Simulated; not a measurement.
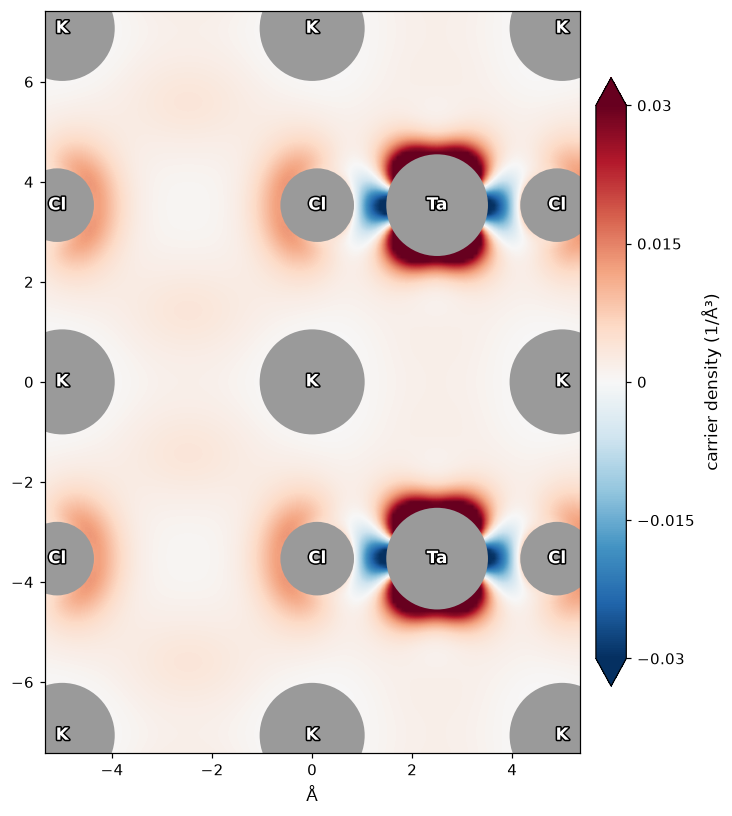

K2TaCl6. Where the extra electron sits when 0.25 electron is added to the 9-atom cell of the calculation (uniform compensating background, atoms fixed); the change of density for each carrier, counted positive where the carrier is: a map on the (011) plane of the conventional cell, with grey discs over the atomic cores. Cores are masked to 1.0 Å (K), 1.0 Å (Ta) and 0.7 Å (Cl).

Space group Fm-3m. It comes out metallic: the primitive cell's electron count is odd and spin wasn't tried, so the real compound may order its spins or charges.

Method: DFT PBE, scalar-relativistic, plane waves, PAW.

In a PAW calculation such maps are meaningful between the atoms, not at the nuclei.

```
K Ta Cl
1.0
     9.99350    0.00000    0.00000
     0.00000    9.99350    0.00000
     0.00000    0.00000    9.99350
K Ta Cl
8 4 24
Direct
  0.75000 0.25000 0.25000
  0.25000 0.75000 0.25000
  0.25000 0.25000 0.75000
  0.75000 0.75000 0.75000
  0.25000 0.25000 0.25000
  0.75000 0.75000 0.25000
  0.75000 0.25000 0.75000
  0.25000 0.75000 0.75000
  0.00000 0.00000 0.00000
  0.50000 0.50000 0.00000
  0.50000 0.00000 0.50000
  0.00000 0.50000 0.50000
  0.50000 0.26010 0.00000
  0.00000 0.76010 0.00000
  0.00000 0.26010 0.50000
  0.50000 0.76010 0.50000
  0.23990 0.00000 0.00000
  0.73990 0.50000 0.00000
  0.73990 0.00000 0.50000
  0.23990 0.50000 0.50000
  0.00000 0.23990 0.00000
  0.50000 0.73990 0.00000
  0.50000 0.23990 0.50000
  0.00000 0.73990 0.50000
  0.76010 0.00000 0.00000
  0.26010 0.50000 0.00000
  0.26010 0.00000 0.50000
  0.76010 0.50000 0.50000
  0.50000 0.00000 0.26010
  0.00000 0.50000 0.26010
  0.00000 0.00000 0.76010
  0.50000 0.50000 0.76010
  0.00000 0.00000 0.23990
  0.50000 0.50000 0.23990
  0.50000 0.00000 0.73990
  0.00000 0.50000 0.73990
```

**On which atoms does the carrier sit?**

Summed over atomic cells sized by the Bader volumes, the added electron divides as Cl about 75 %, Ta about 20 % and K little; the most favoured element is Ta, which fills less than 10 % of the volume.
Over the whole cell, outside the cores, it is densest at the edge of the masked core of Ta.
The counter-flow of charge adds up to under 0.1 e for each carrier.
These are shares of the net change, screening included; the states that take the carrier can be more concentrated.

Two timed runs behind this (inputs of 9 atoms) took 32 s of wall time each, on 2 threads of Arm Neoverse V1. Launch command: `dft run input.yaml --threads 2 --pin off --max-ram 4096MiB --backend cpu --events-out ev --progress --plain --runs-dir out`. The hosts were shared, and the program was a development build.
